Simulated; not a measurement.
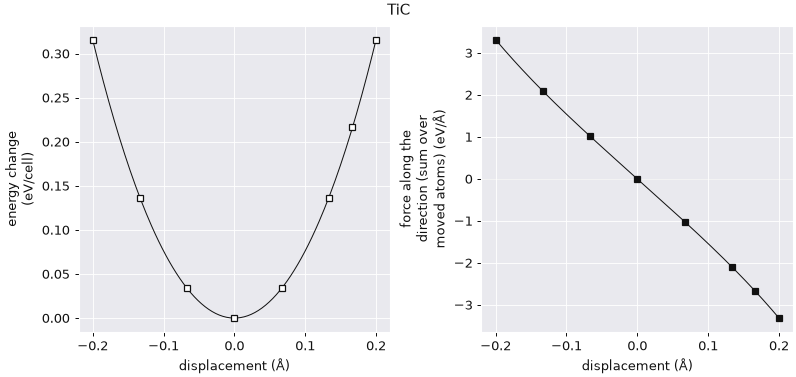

The plot gives the computed energy change and force along the direction (sum over moved atoms) against displacement for TiC, space group Fm-3m (No. 225).

Starting cell:
```xyz
8
Lattice="4.3329 0.0000 0.0000 0.0000 -4.3329 0.0000 0.0000 0.0000 -4.3329" Properties=species:S:1:pos:R:3 pbc="T T T"
Ti    0.0000   -4.3329   -4.3329
Ti    2.1665   -2.1665   -4.3329
Ti    2.1665   -4.3329   -2.1665
Ti    0.0000   -2.1665   -2.1665
C     2.1665    0.0000    0.0000
C     0.0000   -2.1665    0.0000
C     0.0000    0.0000   -2.1665
C     2.1665   -2.1665   -2.1665
```

Calculation: one atom of a crystal moved along a line, all else fixed, by plane-wave density functional theory with PAW datasets, free energies less that of the undisturbed cell; scalar-relativistic. Level: PBE, no spin polarisation.

- wave cutoff: 420 eV
- k mesh: 14×14×14
- occupations: Gaussian
- smearing width: 0.15 eV
- k shift: (0, 0, 0) (mesh steps)
- start: relaxed
- moved atom: 1
- direction: (1, 0, 0) (Cartesian unit vector)

The points at displacement −0.1333, 0.0667 and 0.2 follow from computed ones by symmetry.

Is the given structure stable along this path?

Yes: the energy rises on both sides of the starting structure, which is therefore a minimum along this path.

Read off the course of the force along the direction (sum over moved atoms).

It falls from 3.31 eV/Å at displacement −0.2000 Å to −3.31 eV/Å at 0.2000 Å, and changes sign near 0.000 Å.

What does the calculation give for the harmonic force constant k (E = k x²/2 near the start)?

15.1 eV/Å².

Time and hardware: 5 of the runs behind this (PBE single point; inputs of 8 atoms) took 10 to 34 s of wall time each (median 33 s), on one thread of Intel Xeon 6975P-C (Granite Rapids). Launch command: `dft run input.yaml --threads 1 --pin off --max-ram 2560MiB --backend cpu --events-out ev --progress --plain --runs-dir out`. The hosts were shared with other jobs. The program was a development build.
